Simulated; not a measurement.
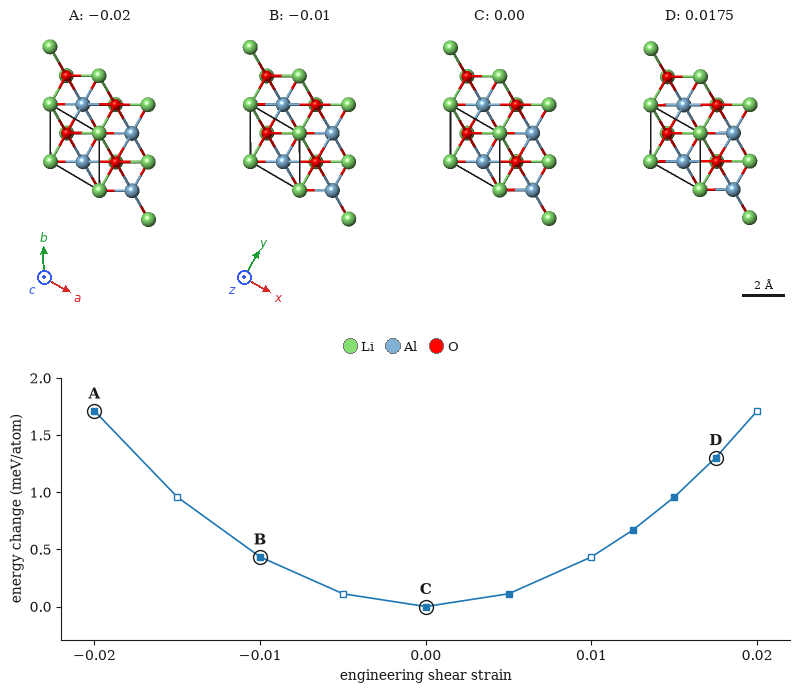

Solid LiAlO₂ (R-3m): the cell is strained in shear in the xy plane, with the atoms kept at their fractional coordinates. x, y and z are the Cartesian axes of the input. The lettered frames are marked on the plot. Hollow markers are points alike by symmetry, not computed again. Style: ball-and-stick. Shown: the conventional cell (3 times the calculation's cell), repeated 2 × 2 × 1 with one cell outlined, along the c axis. Lengths and directions refer to the drawn axes.

Theory: DFT LDA, scalar-relativistic, plane waves, PAW. (plane-wave cutoff 420 eV; k-point mesh 9 × 9 × 9; occupations gaussian; smearing width 0.05 eV; no spin polarisation). Energies (free energies at the smearing named) are counted from the relaxed crystal.

Describe the profile.

The lowest computed point lies at the strain 0.00 (0.00 meV/atom). The end points stand at 1.71 meV/atom (−0.02) and 1.71 meV/atom (0.02). The curvature at zero strain, (1/V) d²E/dε², is about 180 GPa; it is C₆₆ with clamped ions. The distortion takes the space group from R-3m to P-1. At the strain −0.02 the cell of the drawing goes b 2.772 → 2.796 Å, γ 120.0° → 120.9°.

Time and hardware: 7 of the runs behind this (LDA single point; inputs of 4 atoms) needed 2.1 to 8.1 s of wall time each (median 8 s), on one thread (processor not recorded). The program was a development build.
